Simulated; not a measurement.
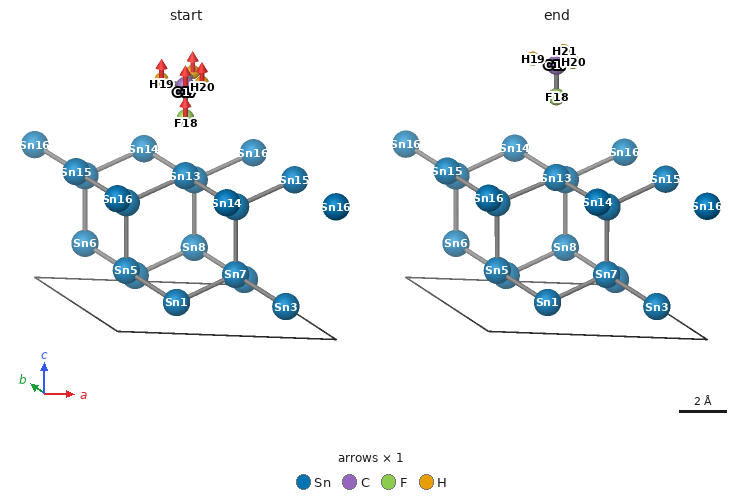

The structure of a slab of composition Sn₁₆H₃CF (cut from the Fd-3m phase) before (left) and after (right) a constrained relaxation, at one scale. The red arrows give the displacements, at their true length.

The picture is a ball-and-stick view of the cell of the calculation, outlined in the plane, without the vacuum (origin shifted), seen slightly off an axis.

Case: 1 CH3F a cell, donor, over a top Sn site. The slab is the (1 1 1) face of Sn with CH3F on it. 8 atoms are held fixed.

These are results of DFT PBE, scalar-relativistic, plane waves, PAW, not measurements. Set-up: plane-wave cutoff 420 eV; k-point mesh 3 × 3 × 1; occupations gaussian; smearing width 0.1 eV; no spin polarisation; dipole correction; atoms relaxed in a fixed cell; force threshold 0.04 eV/Å; at most 100 steps.

Describe what moved and what it gained.

Answer. The atom that moves furthest is the C atom (0.95 Å along the normal (+c)). By element the largest moves are C 0.95 Å, F 0.93 Å, H 0.93 Å, Sn 0.08 Å. The cell stays as it was. Among the contacts that change: C–F 1.381 → 1.396 Å, C–H 1.109 → 1.099 Å, Sn–Sn 2.993 → 2.983 Å. Among the angles between lasting bonds that change: Sn–Sn–Sn 108.6° → 106.6°. After 8 accepted moves (10 points after the start) the energy has fallen by 0.207 eV per cell of the calculation. The largest force component left free by the constraints goes from 1.5 to 0.027 eV/Å. 2 steps only repeated the SCF at the same geometry. The forces were under the threshold at step 5 (counted from 0), but the run went on from there. Cost: 3.4 min on 4 threads of Intel(R) Xeon(R) Platinum 8488C (Sapphire Rapids) (shared host), peak memory 3.6 GiB.
